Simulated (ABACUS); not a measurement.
# Geometry relaxation of SiC (part 1 of 4)

- system: SiC (P6₃mc, 8 atoms in the cell)
- method: Kohn-Sham DFT of a periodic cell, PBE, PseudoDojo NC SR 0.4.1 PBE standard, no spin polarisation (ABACUS 3.10.1)

The structure derives from a Materials Project entry. It belongs to a series of runs on one base structure; here: pressure_kbar = 0.

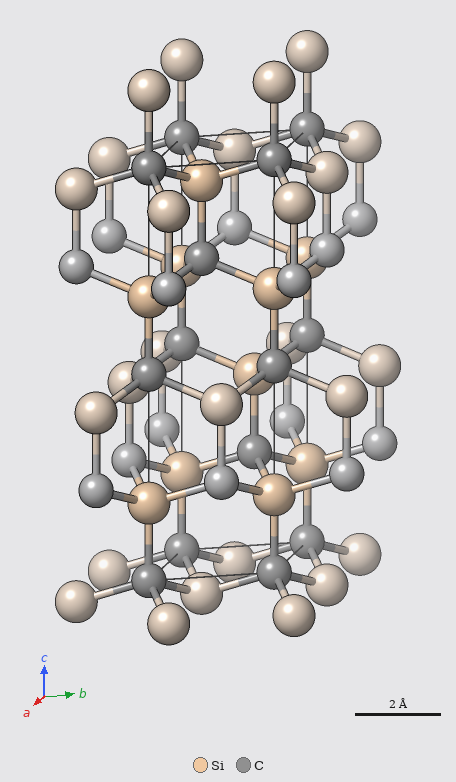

Fig. 1: The starting structure (ball-and-stick view of the cell of the calculation, seen slightly off an axis; neighbours outside the cell are drawn fainter). Near neighbours in the crystal (not all of them lie inside the picture): Si has 4 C at 1.88 to 1.89 Å; C has 4 Si at 1.88 to 1.89 Å.

The input
```
INPUT_PARAMETERS
suffix              SiC
calculation         cell-relax
basis_type          lcao
pseudo_dir          ./
orbital_dir         ./
symmetry            1
dft_functional      pbe
ecutwfc             100
pseudo_rcut         7
nspin               1
nbands              20
ks_solver           genelpa
smearing_method     fd
smearing_sigma      0.00367493
scf_thr             1e-07
scf_nmax            100
mixing_type         broyden
mixing_beta         0.7
cal_force           1
cal_stress          1
out_mul             1
relax_nmax          60
force_thr_ev        0.005
relax_method        cg
out_stru            1
stress_thr          0.5
```

File STRU
```
ATOMIC_SPECIES
Si 28.0850 Si.upf
C 12.0110 C.upf

NUMERICAL_ORBITAL
Si_confined-atom_7au_2s2p1d.orb
C_confined-atom_6au_2s2p1d.orb

LATTICE_CONSTANT
1.8897261246

LATTICE_VECTORS
3.0756941497 0.0000000000 0.0000000000
-1.5378470748 2.6636292679 0.0000000000
0.0000000000 0.0000000000 10.0706464800

ATOMIC_POSITIONS
Cartesian

Si
0.0
4
0.0000000000 0.0000000000 1.8922178766 1 1 1
0.0000000000 0.0000000000 6.9275411166 1 1 1
-0.0000000001 1.7757528454 4.4093517947 1 1 1
1.5378470750 0.8878764225 9.4446750347 1 1 1

C
0.0
4
0.0000000000 0.0000000000 0.0046330009 1 1 1
0.0000000000 0.0000000000 5.0399562409 1 1 1
-0.0000000001 1.7757528454 2.5156735737 1 1 1
1.5378470750 0.8878764225 7.5509968137 1 1 1
```

File KPT
```
K_POINTS
0
Gamma
7 7 2 0 0 0
```

Launch command:
```bash
OMP_NUM_THREADS=1 mpirun -np 4 abacus > log
```

Log
```
ABACUS v3.10.1

               Atomic-orbital Based Ab-initio Computation at UStc

 ------------------------------------------------------------------------------------

 READING GENERAL INFORMATION
                           global_out_dir = OUT.SiC/
                           global_in_card = INPUT
                               pseudo_dir = ./
                              orbital_dir = ./
                                    DSIZE = 4
                                    GSIZE = 1

 READING UNITCELL INFORMATION
                                    ntype = 2
                  lattice constant (Bohr) = 1.88973
              lattice constant (Angstrom) = 1

 READING ATOM TYPE 1
                               atom label = Si
                      L=0, number of zeta = 2
                      L=1, number of zeta = 2
                      L=2, number of zeta = 1
             number of atom for this type = 4

 READING ATOM TYPE 2
                               atom label = C
                      L=0, number of zeta = 2
                      L=1, number of zeta = 2
                      L=2, number of zeta = 1
             number of atom for this type = 4

                        TOTAL ATOM NUMBER = 8
CARTESIAN COORDINATES ( UNIT =       1.889726124600 Bohr ).
    atom                   x                   y                   z     mag                  vx                  vy                  vz
tauc_Si1            0.0000000000        0.0000000000        1.8922178766  0.0000        0.0000000000        0.0000000000        0.0000000000
tauc_Si2            0.0000000000        0.0000000000        6.9275411166  0.0000        0.0000000000        0.0000000000        0.0000000000
tauc_Si3           -0.0000000001        1.7757528454        4.4093517947  0.0000        0.0000000000        0.0000000000        0.0000000000
tauc_Si4            1.5378470750        0.8878764225        9.4446750347  0.0000        0.0000000000        0.0000000000        0.0000000000
tauc_C1            0.0000000000        0.0000000000        0.0046330009  0.0000        0.0000000000        0.0000000000        0.0000000000
tauc_C2            0.0000000000        0.0000000000        5.0399562409  0.0000        0.0000000000        0.0000000000        0.0000000000
tauc_C3           -0.0000000001        1.7757528454        2.5156735737  0.0000        0.0000000000        0.0000000000        0.0000000000
tauc_C4            1.5378470750        0.8878764225        7.5509968137  0.0000        0.0000000000        0.0000000000        0.0000000000

                          Volume (Bohr^3) = 556.764
                             Volume (A^3) = 82.5038

 Lattice vectors: (Cartesian coordinate: in unit of a_0)
             +3.07569                  +0                  +0
             -1.53785            +2.66363                  +0
                   +0                  +0            +10.0706
 Reciprocal vectors: (Cartesian coordinate: in unit of 2 pi/a_0)
             +0.32513           +0.187714                  -0
                   -0           +0.375428                  -0
                   +0                  -0          +0.0992985
 The esolver type has been set to : ksdft_lcao

                PAO radial cut off (Bohr) = 7

 Read in pseudopotential file is Si.upf
                     pseudopotential type = NC
          exchange-correlation functional = PBE
                 nonlocal core correction = 1
                        valence electrons = 4
                                     lmax = 2
                           number of zeta = 2
                     number of projectors = 6
                           L of projector = 0
                           L of projector = 0
                           L of projector = 1
                           L of projector = 1
                           L of projector = 2
                           L of projector = 2
                PAO radial cut off (Bohr) = 7

 Read in pseudopotential file is C.upf
                     pseudopotential type = NC
          exchange-correlation functional = PBE
                 nonlocal core correction = 1
                        valence electrons = 4
                                     lmax = 1
                           number of zeta = 2
                     number of projectors = 4
                           L of projector = 0
                           L of projector = 0
                           L of projector = 1
                           L of projector = 1
     initial pseudo atomic orbital number = 32

 SETUP THE ELECTRONS NUMBER
            electron number of element Si = 4
      total electron number of element Si = 16
             electron number of element C = 4
       total electron number of element C = 16
            AUTOSET number of electrons:  = 32
                           occupied bands = 16
                                   NLOCAL = 104
                                   NBANDS = 20
                                   NBANDS = 20
                                   NLOCAL = 104

 SETUP THE PLANE WAVE BASIS
 energy cutoff for charge/potential (unit:Ry) = 400
            fft grid for charge/potential = [ 40, 40, 125 ]
                        fft grid division = [ 5, 5, 5 ]
        big fft grid for charge/potential = [ 8, 8, 25 ]
                                     nbxx = 448
                                     nrxx = 56000

 SETUP PLANE WAVES FOR CHARGE/POTENTIAL
                    number of plane waves = 75283
                         number of sticks = 931

 PARALLEL PW FOR CHARGE/POTENTIAL
     PROC   COLUMNS(POT)             PW
        1            232          18822
        2            233          18823
        3            233          18819
        4            233          18819
 --------------- sum -------------------
        4            931          75283
                            number of |g| = 3442
                                  max |g| = 36.1805
                                  min |g| = 0.140946

----------- Double Check Mixing Parameters Begin ------------
mixing_type: broyden
mixing_beta: 0.7
mixing_gg0: 1
mixing_gg0_min: 0.1
mixing_ndim: 8
----------- Double Check Mixing Parameters End ------------

 LATTICE VECTORS: (CARTESIAN COORDINATE: IN UNIT OF A0)
             +3.07569                  +0                  +0
             -1.53785            +2.66363                  +0
                   +0                  +0            +10.0706
                       right hand lattice = 1
                                   NORM_A = 3.07569
                                   NORM_B = 3.07569
                                   NORM_C = 10.0706
                           ALPHA (DEGREE) = 90
                           BETA  (DEGREE) = 90
                           GAMMA (DEGREE) = 120

 The lattice vectors have been changed (STRU_SIMPLE.cif)

(for optimal symmetric configuration:)
                             BRAVAIS TYPE = 4
                     BRAVAIS LATTICE NAME = 04. Hexagonal cell
                                    ibrav = 4
                                    IBRAV = 4
                                  BRAVAIS = HEXAGONAL CELL
                       LATTICE CONSTANT A = 3.07569
                                C/A RATIO = 3.27427
Original cell was already a primitive cell.
                        ROTATION MATRICES = 24
              PURE POINT GROUP OPERATIONS = 6
                   SPACE GROUP OPERATIONS = 12
                                       C2 = 0
                                       C3 = 2
                                       C4 = 0
                                       C6 = 0
                                       S1 = 3
                                       S3 = 0
                                       S4 = 0
                                       S6 = 0
                              POINT GROUP = C_3v
                                       C2 = 1
                                       C3 = 2
                                       C4 = 0
                                       C6 = 2
                                       S1 = 6
                                       S3 = 0
                                       S4 = 0
                                       S6 = 0
               POINT GROUP IN SPACE GROUP = C_6v

 SETUP K-POINTS
                                    nspin = 1
                   Input type of k points = Monkhorst-Pack(Gamma)
                                   nkstot = 98
                       right hand lattice = 1
(for reciprocal lattice: )
                             BRAVAIS TYPE = 4
                     BRAVAIS LATTICE NAME = 04. Hexagonal cell
                                    ibrav = 4
                       right hand lattice = 1
(for k-lattice: )
                             BRAVAIS TYPE = 4
                     BRAVAIS LATTICE NAME = 04. Hexagonal cell
                                    ibrav = 4
                       right hand lattice = 1
                        ROTATION MATRICES = 24
                               nkstot_ibz = 16
K-POINTS REDUCTION ACCORDING TO SYMMETRY
     IBZ    DIRECT_X    DIRECT_Y    DIRECT_Z  WEIGHT  ibz2bz
       1  0.00000000  0.00000000  0.00000000  0.0102       0
       2 -0.14285714  0.14285714  0.00000000  0.0612       1
       3 -0.28571429  0.28571429  0.00000000  0.0612       2
       4 -0.42857143  0.42857143  0.00000000  0.0612       3
       5 -0.14285714  0.28571429  0.00000000  0.0612       8
       6 -0.28571429  0.42857143  0.00000000  0.1224       9
       7  0.42857143  0.42857143  0.00000000  0.0612      10
       8  0.42857143  0.28571429  0.00000000  0.0612      16
       9  0.00000000  0.00000000  0.50000000  0.0102      49
      10 -0.14285714  0.14285714  0.50000000  0.0612      50
      11 -0.28571429  0.28571429  0.50000000  0.0612      51
      12 -0.42857143  0.42857143  0.50000000  0.0612      52
      13 -0.14285714  0.28571429  0.50000000  0.0612      57
      14 -0.28571429  0.42857143  0.50000000  0.1224      58
      15  0.42857143  0.42857143  0.50000000  0.0612      59
      16  0.42857143  0.28571429  0.50000000  0.0612      65

                               nkstot now = 16
[... K-POINTS DIRECT COORDINATES: 16 rows ...]

           k-point number in this process = 16
       minimum distributed K point number = 16
[... stars of the k points ...]

[... K-POINTS CARTESIAN COORDINATES: 16 rows ...]

[... K-POINTS DIRECT COORDINATES: 16 rows ...]

 SETUP PLANE WAVES FOR WAVE FUNCTIONS
     energy cutoff for wavefunc (unit:Ry) = 100
              fft grid for wave functions = [ 40, 40, 125 ]
                    number of plane waves = 12301
                         number of sticks = 283

 PARALLEL PW FOR WAVE FUNCTIONS
     PROC   COLUMNS(POT)             PW
        1             70           3072
        2             71           3075
        3             71           3077
        4             71           3077
 --------------- sum -------------------
        4            283          12301

 SET NONLOCAL PSEUDOPOTENTIAL PROJECTORS
 SET NONLOCAL PSEUDOPOTENTIAL PROJECTORS
 max number of nonlocal projetors among all species is 6

 -------------------------------------------
 STEP OF RELAXATION : 1
 -------------------------------------------

 SETUP SEARCHING RADIUS FOR PROGRAM TO SEARCH ADJACENT ATOMS
                  longest orb rcut (Bohr) = 7
   longest nonlocal projector rcut (Bohr) = 1.94
                     search radius (Bohr) = 17.9
              searching radius is (Bohr)) = 17.9
         searching radius unit is (Bohr)) = 1.89
                         PeriodicBoundary = 1
                        Radius(unit:lat0) = 9.46
                                   glayer = [ 5, 5, 2 ]
                             glayer_minus = [ 4, 4, 1 ]

Find the coordinate range of the input atom(unit:lat0).
                                  min_tau = [ -18.5, -10.7, -10.1 ]
                                  max_tau = [ 20, 12.4, 19.5 ]
                                BoxNumber = [ 9, 9, 3 ]

 SETUP EXTENDED REAL SPACE GRID FOR GRID INTEGRATION
                          real space grid = [ 40, 40, 125 ]
                 big cell numbers in grid = [ 8, 8, 25 ]
             meshcell numbers in big cell = [ 5, 5, 5 ]
                        extended fft grid = [ 12, 12, 10 ]
                dimension of extened grid = [ 33, 33, 46 ]
                            UnitCellTotal = 75
              Atom number in sub-FFT-grid = 8
    Local orbitals number in sub-FFT-grid = 104
                                ParaV.nnr = 54908
                                 init_chg = atomic

 LCAO ALGORITHM --------------- ION=   1  ELEC=   1--------------------------------

 Density error is 0.267970176431
----------------------------------------------------------
     Energy           Rydberg                 eV
----------------------------------------------------------
 E_KohnSham     -81.5080668286       -1108.9741418331
 E_Harris       -77.2969043080       -1051.6783363494
 E_Fermi        0.7374697073         10.0337901214
----------------------------------------------------------

 LCAO ALGORITHM --------------- ION=   1  ELEC=   2--------------------------------

 Density error is 0.109525411147
----------------------------------------------------------
     Energy           Rydberg                 eV
----------------------------------------------------------
 E_KohnSham     -81.9984147453       -1115.6456675026
 E_Harris       -84.2557842940       -1146.3587558574
 E_Fermi        0.8219192166         11.1827846418
----------------------------------------------------------

 LCAO ALGORITHM --------------- ION=   1  ELEC=   3--------------------------------

 Density error is 0.0251605339035
----------------------------------------------------------
     Energy           Rydberg                 eV
----------------------------------------------------------
 E_KohnSham     -82.0589610230       -1116.4694418727
 E_Harris       -82.0463595737       -1116.2979903585
 E_Fermi        0.7861911038         10.6966787291
----------------------------------------------------------

 LCAO ALGORITHM --------------- ION=   1  ELEC=   4--------------------------------

 Density error is 0.00138465080866
----------------------------------------------------------
     Energy           Rydberg                 eV
----------------------------------------------------------
 E_KohnSham     -82.0591948828       -1116.4726236983
 E_Harris       -82.0397837327       -1116.2085214530
 E_Fermi        0.7897140335         10.7446106462
----------------------------------------------------------

 LCAO ALGORITHM --------------- ION=   1  ELEC=   5--------------------------------

 Density error is 0.000347808696139
----------------------------------------------------------
     Energy           Rydberg                 eV
----------------------------------------------------------
 E_KohnSham     -82.0592037683       -1116.4727445917
 E_Harris       -82.0594597864       -1116.4762278963
 E_Fermi        0.7896311514         10.7434829773
----------------------------------------------------------

 LCAO ALGORITHM --------------- ION=   1  ELEC=   6--------------------------------

 Density error is 8.35748000363e-05
----------------------------------------------------------
     Energy           Rydberg                 eV
----------------------------------------------------------
 E_KohnSham     -82.0592039254       -1116.4727467288
 E_Harris       -82.0591422893       -1116.4719081271
 E_Fermi        0.7896813175         10.7441655217
----------------------------------------------------------

 LCAO ALGORITHM --------------- ION=   1  ELEC=   7--------------------------------

 Density error is 1.13245606257e-05
----------------------------------------------------------
     Energy           Rydberg                 eV
----------------------------------------------------------
 E_KohnSham     -82.0592039840       -1116.4727475261
 E_Harris       -82.0591567605       -1116.4721050183
 E_Fermi        0.7896815334         10.7441684597
----------------------------------------------------------

 LCAO ALGORITHM --------------- ION=   1  ELEC=   8--------------------------------

 Density error is 3.73478619925e-06
----------------------------------------------------------
     Energy           Rydberg                 eV
```

Run time: the PBE cell relaxation behind this (8 atoms in its input) needed 1.9 min on 4 MPI ranks of Intel Xeon Platinum 8259CL (Skylake/Cascade Lake). The host was shared with other jobs.
